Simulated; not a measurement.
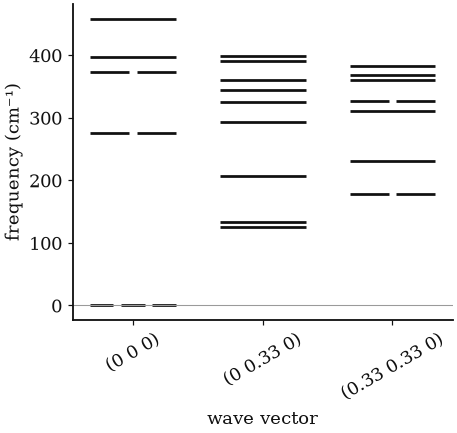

The plot gives the computed phonon frequencies at several wave vectors (in fractions of the reciprocal vectors of the given cell). Imaginary frequencies are drawn as negative.

Calculation: harmonic phonon frequencies at the irreducible points of a q mesh with atoms at rest in the given cell, q in fractions of the reciprocal cell vectors, no long-range term at q = 0, imaginary frequencies are negative, the first points where there are many; plane waves with PAW datasets. Level: PBE, no spin polarisation.

For which of these solids was it computed?
A. MoS₂, P-6m2 (No. 187), 50.8 Å³/atom
B. ZnCdTe₂, P3m1 (No. 156), 32.8 Å³/atom
C. SnS₂, P6_3mc (No. 186), 27.6 Å³/atom

Answer. A, MoS₂: modes from 0.0 to 458.3 cm⁻¹. The others give: ZnCdTe₂, modes from 0.0 to 162.5 cm⁻¹; SnS₂, modes from 0.0 to 342.8 cm⁻¹.

For MoS₂, limits of the calculation: phonon dipole term of periodic stack.

For ZnCdTe₂, limits of the calculation: response not fully shown to be converged on the k mesh; vibrations at or below zero.

Cost: 3 timed runs behind this (PBE phonon) took 8.7 to 16 min of wall time each, on one thread of Intel Xeon at 2.7 GHz. Launch command: `dft run input.yaml --threads 1 --pin off --max-ram 2560MiB --backend cpu --events-out ev --progress --plain --runs-dir out`. The hosts were shared, so the times are rough. The program was a development build.
